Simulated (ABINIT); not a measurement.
# TiNb (Cmmm) in ABINIT: single point with PBEsol

Aim: the single point of TiNb with PBEsol.

Everything below comes from runs of ABINIT 10.8.3 (patched build). Logs are shortened: lines on timing, memory, paths and dates and some standing lists are left out, and cuts for length are marked. The log counts tension as positive stress, the text compression.

## 1. The undisturbed crystal

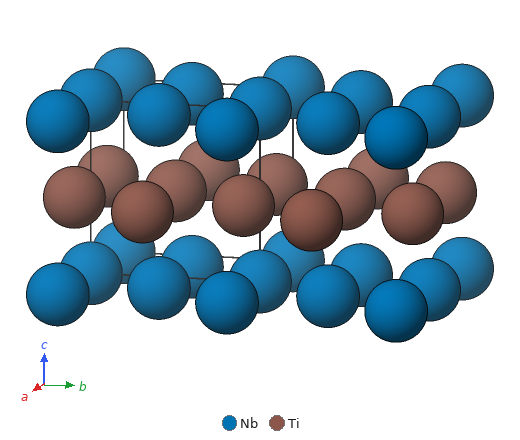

The structure, seen slightly off an axis (niobium blue, titanium brown).

The cell comes from a database or a generator and needn't be the stable form of this composition.

## 2. Single point, PBEsol (atoms moved at random, drawn with an rms of 0.05 Å)

Input file run.abi:

```
# Pseudopotentials
pp_dirpath "./"
pseudos "Nb.upf, Ti.upf"

# Structure
acell 2.8401109569 2.8401109569 4.64594597 Angstrom
rprim
     0.5777958872    -0.8161812990     0.0000000000
     0.5777958872     0.8161812990     0.0000000000
     0.0000000000     0.0000000000     1.0000000000
ntypat 2
znucl 41 22
natom 2
typat 1 2
xred
     0.0114660000    -0.0012460000    -0.0036530000
     0.5163980000     0.5048320000     0.4971960000
chkprim 0
chksymtnons 0
tolsym 1.0e-6

# Plane-wave basis
ecut 1142.878222 eV

# k points
kptopt 1
ngkpt 10 10 6
nshiftk 1
shiftk 0.0 0.0 0.0

# Exchange and correlation
ixc -116133

# Bands and occupations
nband 17
occopt 3
tsmear 0.00183747

# SCF cycle
nstep 100
tolvrs 1.0e-10

# Output
iomode 3
prtwf 0
prtden 0
prteig 0
prtebands 0
```

Potentials or basis: PseudoDojo NC SR PBEsol v0.4.1 standard.

Started as:

```bash
$ abinit run.abi > log 2>&1
```

run.abo:

```text
.Version 10.8.3 of ABINIT
 Symmetries : space group P1 (#  1); Bravais aP (primitive triclinic)
================================================================================
 Values of the parameters that define the memory need of the present run
     intxc =       0    ionmov =       0      iscf =       7    lmnmax =       6
     lnmax =       6     mgfft =      54  mpssoang =       3    mqgrid =    3001
     natom =       2  nloc_mem =       1    nspden =       1   nspinor =       1
    nsppol =       1      nsym =       1    n1xccc =    2501    ntypat =       2
    occopt =       3   xclevel =       2
       mpw =        3122          nfft =       55296          nkpt =         304
================================================================================
================================================================================

--------------------------------------------------------------------------------
------------- Echo of variables that govern the present computation ------------
--------------------------------------------------------------------------------
 -outvars: echo values of preprocessed input variables --------
            acell      5.3670318757E+00  5.3670318757E+00  8.7795654791E+00 Bohr
              amu      9.29063800E+01  4.78800000E+01
          chkprim           0
      chksymtnons           0
             ecut      4.20000000E+01 Hartree
                       outvar_i_n : Printing only first  50 k-points.
              ixc     -116133
                       outvar_i_n : Printing only first  50 k-points.
         kptrlatt       10    0    0      0   10    0      0    0    6
          kptrlen      5.26773929E+01
            natom           2
            nband          17
            ngfft          32      32      54
             nkpt         304
            nstep         100
             nsym           1
           ntypat           2
                       prtocc : prtvol=0, do not print more k-points.
           occopt           3
           prtden           0
        prtebands           0
           prteig           0
            prtwf           0
            rprim      5.7779588720E-01 -8.1618129900E-01  0.0000000000E+00
                       5.7779588720E-01  8.1618129900E-01  0.0000000000E+00
                       0.0000000000E+00  0.0000000000E+00  1.0000000000E+00
          spgroup           1
           tolsym      1.00000000E-06
           tolvrs      1.00000000E-10
           tsmear      1.83747000E-03 Hartree
            typat      1  2
                       outvars : Printing only first  50 k-points.
           xangst      1.6771065276E-02 -2.9466993762E-02 -1.6971640628E-02
                       1.6758429541E+00 -2.6810513676E-02  2.3099457525E+00
            xcart      3.1692720210E-02 -5.5684547964E-02 -3.2071752695E-02
                       3.1668842134E+00 -5.0664528142E-02  4.3651648379E+00
             xred      1.1466000000E-02 -1.2460000000E-03 -3.6530000000E-03
                       5.1639800000E-01  5.0483200000E-01  4.9719600000E-01
            znucl       41.00000   22.00000

================================================================================

 chkinp: Checking input parameters for consistency.

================================================================================
== DATASET  1 ==================================================================

--- !DatasetInfo
iteration_state: {dtset: 1, }
dimensions: {natom: 2, nkpt: 304, mband: 17, nsppol: 1, nspinor: 1, nspden: 1, mpw: 3122, }
cutoff_energies: {ecut:  42.0, pawecutdg:  -1.0, }
electrons: {nelect:   2.50000000E+01, charge:   0.00000000E+00, occopt:   3.00000000E+00, tsmear:   1.83747000E-03, }
meta: {optdriver: 0, ionmov: 0, optcell: 0, iscf: 7, paral_kgb: 0, }
...

 Real(R)+Recip(G) space primitive vectors, cartesian coordinates (Bohr,Bohr^-1):
 R(1)=  3.1010489 -4.3804710  0.0000000  G(1)=  0.1612358 -0.1141430  0.0000000
 R(2)=  3.1010489  4.3804710  0.0000000  G(2)=  0.1612358  0.1141430  0.0000000
 R(3)=  0.0000000  0.0000000  8.7795655  G(3)=  0.0000000  0.0000000  0.1139009
 Unit cell volume ucvol=  2.3852420E+02 bohr^3
 Angles (23,13,12)=  9.00000000E+01  9.00000000E+01  1.09408668E+02 degrees

 getcut: wavevector=  0.0000  0.0000  0.0000  ngfft=  32  32  54
         ecut(hartree)=     42.000   => boxcut(ratio)=   2.04419

--- Pseudopotential description ------------------------------------------------
- pspini: atom type   1  psp file is ./Nb.upf
12 -116133 2 -1 1660                          pspcod,pspxc,lmax,lloc,mmax
     nproj     2     2     2

- pspini: atom type   2  psp file is ./Ti.upf
12 -116133 2 -1 1586                          pspcod,pspxc,lmax,lloc,mmax
     nproj     2     2     2

   7.60918525E+02                                ecore*ucvol(ha*bohr**3)
--------------------------------------------------------------------------------

================================================================================

--- !BeginCycle
iteration_state: {dtset: 1, }
solver: {iscf: 7, nstep: 100, nline: 4, wfoptalg: 0, }
tolerances: {tolvrs: 1.00E-10, }
...

     iter   Etot(hartree)      deltaE(h)  residm     vres2
 ETOT  1  -121.38183171100    -1.214E+02 1.881E-01 9.337E+02
 ETOT  2  -121.14021963025     2.416E-01 1.183E-01 4.264E+03
 ETOT  3  -121.34811706851    -2.079E-01 1.612E-01 1.682E+03
 ETOT  4  -121.54908487423    -2.010E-01 1.197E-02 2.677E+00
 ETOT  5  -121.54977475493    -6.899E-04 9.544E-03 3.719E-01
 ETOT  6  -121.54983090842    -5.615E-05 7.364E-03 5.560E-02
 ETOT  7  -121.54983914211    -8.234E-06 6.355E-03 2.682E-03
 ETOT  8  -121.54983986085    -7.187E-07 5.018E-03 3.027E-04
 ETOT  9  -121.54983997778    -1.169E-07 1.172E-02 4.705E-05
 ETOT 10  -121.54983999805    -2.028E-08 3.588E-03 3.629E-07
 ETOT 11  -121.54984000139    -3.335E-09 3.494E-03 2.917E-08
 ETOT 12  -121.54984000209    -7.043E-10 2.224E-03 5.889E-09
 ETOT 13  -121.54984000225    -1.539E-10 3.286E-03 7.266E-10
 ETOT 14  -121.54984000228    -3.293E-11 1.415E-03 2.520E-10
 ETOT 15  -121.54984000229    -8.427E-12 1.826E-03 2.009E-11

 At SCF step   15       vres2   =  2.01E-11 < tolvrs=  1.00E-10 =>converged.

 Cartesian components of stress tensor (hartree/bohr^3)
  sigma(1 1)=  2.13779027E-04  sigma(3 2)= -2.23113015E-09
  sigma(2 2)=  1.88586607E-04  sigma(3 1)= -1.11565190E-07
  sigma(3 3)=  1.82265512E-04  sigma(2 1)=  1.93990252E-08

--- !ResultsGS
iteration_state: {dtset: 1, }
comment   : Summary of ground state results
lattice_vectors:
- [  3.1010489,  -4.3804710,   0.0000000, ]
- [  3.1010489,   4.3804710,   0.0000000, ]
- [  0.0000000,   0.0000000,   8.7795655, ]
lattice_lengths: [   5.36703,    5.36703,    8.77957, ]
lattice_angles: [ 90.000,  90.000, 109.409, ] # degrees, (23, 13, 12)
lattice_volume:   2.3852420E+02
convergence: {deltae: -8.427E-12, res2:  2.009E-11, residm:  1.826E-03, diffor: null, }
etotal    :  -1.21549840E+02
entropy   :   0.00000000E+00
fermie    :   4.42076948E-01
cartesian_stress_tensor: # hartree/bohr^3
- [  2.13779027E-04,   1.93990252E-08,  -1.11565190E-07, ]
- [  1.93990252E-08,   1.88586607E-04,  -2.23113015E-09, ]
- [ -1.11565190E-07,  -2.23113015E-09,   1.82265512E-04, ]
pressure_GPa:  -5.7335E+00
xred      :
- [  1.1466E-02,  -1.2460E-03,  -3.6530E-03, Nb]
- [  5.1640E-01,   5.0483E-01,   4.9720E-01, Ti]
cartesian_forces: # hartree/bohr
- [  1.10947958E-03,   1.61484736E-05,   1.66010393E-04, ]
- [ -1.10947958E-03,  -1.61484736E-05,  -1.66010393E-04, ]
force_length_stats: {min:   1.12194704E-03, max:   1.12194704E-03, mean:   1.12194704E-03, }
...

 Integrated electronic density in atomic spheres:
 ------------------------------------------------
 Atom  Sphere_radius  Integrated_density
    1        2.00000          9.45040363
    2        2.00000          9.51432104
================================================================================

 ----iterations are completed or convergence reached----

 Mean square residual over all n,k,spin=   11.250E-06; max=  18.257E-04
 reduced coordinates (array xred) for    2 atoms
       0.011466000000     -0.001246000000     -0.003653000000
       0.516398000000      0.504832000000      0.497196000000
 rms dE/dt=  2.9331E-03; max dE/dt=  3.5114E-03; dE/dt below (all hartree)
    1      -0.003369868574     -0.003511172273     -0.001457741487
    2       0.003369756560      0.003511404544      0.001457256740

 cartesian coordinates (angstrom) at end:
    1      0.01677106527550    -0.02946699376176    -0.01697164062841
    2      1.67584295413925    -0.02681051367594     2.30994575250012

 cartesian forces (hartree/bohr) at end:
    1      0.00110947958246     0.00001614847356     0.00016601039274
    2     -0.00110947958246    -0.00001614847356    -0.00016601039274
 frms,max,avg= 6.4775643E-04 1.1094796E-03  -9.695E-09 -1.965E-08  2.761E-08 h/b

 cartesian forces (eV/Angstrom) at end:
    1      0.05705173399166     0.00083038789782     0.00853659762328
    2     -0.05705173399166    -0.00083038789782    -0.00853659762328
 frms,max,avg= 3.3308975E-02 5.7051734E-02  -4.985E-07 -1.010E-06  1.420E-06 e/A
 length scales=  5.367031875731  5.367031875731  8.779565479065 bohr
              =  2.840110956900  2.840110956900  4.645945970000 angstroms
 Fermi (or HOMO) energy (hartree) =   0.44208   Average Vxc (hartree)=  -0.45554
 Eigenvalues (hartree) for nkpt= 304  k points:
 kpt#   1, nband= 17, wtk=  0.00167, kpt=  0.0000  0.0000  0.0000 (reduced coord)
  -1.62499   -1.54704   -0.75918   -0.74901   -0.74562   -0.66708   -0.65152   -0.64377
   0.22335    0.32515    0.39877    0.46885    0.46917    0.46960    0.50386    0.54219
   0.54463
      occupation numbers for kpt#   1
   2.00000    2.00000    2.00000    2.00000    2.00000    2.00000    2.00000    2.00000
   2.00000    2.00000    2.00000    0.00000    0.00000    0.00000    0.00000    0.00000
   0.00000
 prteigrs : prtvol=0 or 1, do not print more k-points.

--- !EnergyTerms
iteration_state     : {dtset: 1, }
comment             : Components of total free energy in Hartree
kinetic             :  4.16056543193807E+01
hartree             :  1.94991320139790E+01
xc                  : -2.16217403277040E+01
Ewald energy        : -9.17481009614373E+01
psp_core            :  3.19011033796310E+00
local_psp           : -8.07003172852384E+01
non_local_psp       :  8.22651137368786E+00
internal            : -1.21548750529369E+02
'-kT*entropy'       : -1.08947291878392E-03
total_energy        : -1.21549840002288E+02
total_energy_eV     : -3.30753964443945E+03
band_energy         : -1.14179297284076E+01
...

 Cartesian components of stress tensor (hartree/bohr^3)
  sigma(1 1)=  2.13779027E-04  sigma(3 2)= -2.23113015E-09
  sigma(2 2)=  1.88586607E-04  sigma(3 1)= -1.11565190E-07
  sigma(3 3)=  1.82265512E-04  sigma(2 1)=  1.93990252E-08

-Cartesian components of stress tensor (GPa)         [Pressure= -5.7335E+00 GPa]
- sigma(1 1)=  6.28959611E+00  sigma(3 2)= -6.56421152E-05
- sigma(2 2)=  5.54840954E+00  sigma(3 1)= -3.28236121E-03
- sigma(3 3)=  5.36243649E+00  sigma(2 1)=  5.70739025E-04

== END DATASET(S) ==============================================================
================================================================================

 -outvars: echo values of variables after computation  --------
            acell      5.3670318757E+00  5.3670318757E+00  8.7795654791E+00 Bohr
           etotal     -1.2154984000E+02
            fcart      1.1094795825E-03  1.6148473564E-05  1.6601039274E-04
                      -1.1094795825E-03 -1.6148473564E-05 -1.6601039274E-04
            rprim      5.7779588720E-01 -8.1618129900E-01  0.0000000000E+00
                       5.7779588720E-01  8.1618129900E-01  0.0000000000E+00
                       0.0000000000E+00  0.0000000000E+00  1.0000000000E+00
           strten      2.1377902674E-04  1.8858660701E-04  1.8226551164E-04
                      -2.2311301453E-09 -1.1156518976E-07  1.9399025168E-08
           xangst      1.6771065276E-02 -2.9466993762E-02 -1.6971640628E-02
                       1.6758429541E+00 -2.6810513676E-02  2.3099457525E+00
             xred      1.1466000000E-02 -1.2460000000E-03 -3.6530000000E-03
                       5.1639800000E-01  5.0483200000E-01  4.9719600000E-01
 Calculation completed.
```

Run time: 8.2 min. Hardware: 1 thread of Arm Neoverse V2, shared host; peak memory 0.31 GiB.

What came out:

- Free energy: -3307.5396 eV
- Pressure: -5.7 GPa
- Largest force: 0.058 eV/Å
- Band gap on the k mesh: none (metal or under the smearing width)
- Valence electrons inside the program's atomic spheres: Nb 9.45; Ti 9.51

Forces in eV/Å, atoms in the order of the input:
```
Nb   0.057  0.001  0.009
Ti  -0.057 -0.001 -0.009
```
